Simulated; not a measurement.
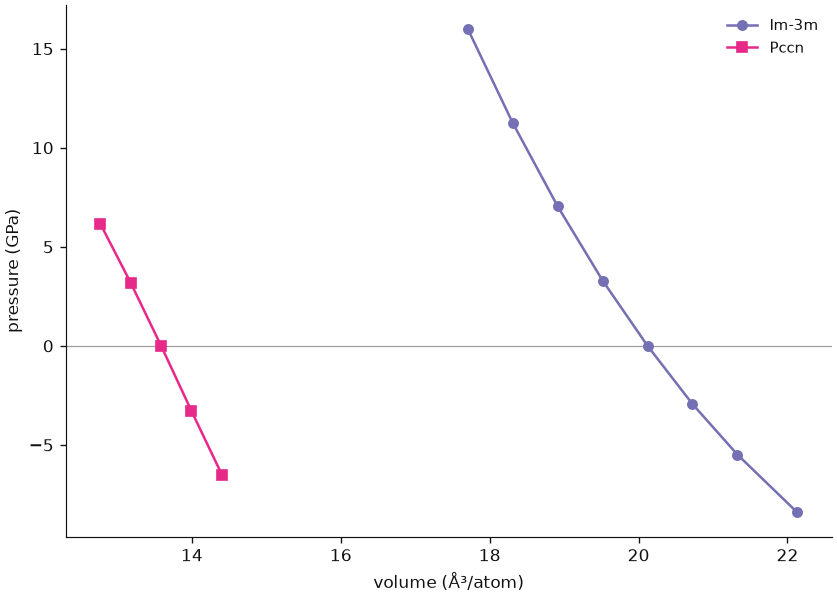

The figure shows the pressure against volume, with one curve for each structure, for SiO₂.

Method: third-order Birch-Murnaghan fit to density functional energies at scaled volumes of the given relaxed cell, shape and atoms relaxed at each volume (as far as symmetry leaves them free); energies count from the fitted minimum; plane waves with PAW datasets, Γ-centred k mesh. Level: r2SCAN, no spin polarisation.

- wave cutoff: 500 eV
- occupations: Gaussian
- smearing width: 0.02 eV

Settings that differ: Im-3m: k mesh 4×4×4; Pccn: k mesh 6×4×4.

> Order the curves by fitted equilibrium volume, smallest first.

Pccn 13.58, Im-3m 20.12 Å³/atom.

> Order the curves by fitted bulk modulus, smallest first.

Im-3m 103, Pccn 107 GPa.

> For Im-3m: how does the pressure vary with volume?

It falls from 15.99 GPa at volume 17.706 Å³/atom to −8.41 GPa at 22.132 Å³/atom, and changes sign near 20.12 Å³/atom.

Note: pressure derivative unusual (Pccn).

Timing: 13 of the runs behind this (inputs of 24 atoms) took 1.8 to 5.6 min of wall time each (median 2 min), on 4 threads of Intel Xeon at 2.5 GHz (Skylake/Cascade Lake) or Intel Xeon at 2.7 GHz. The hosts were shared, so the times are rough. The program was a development build.
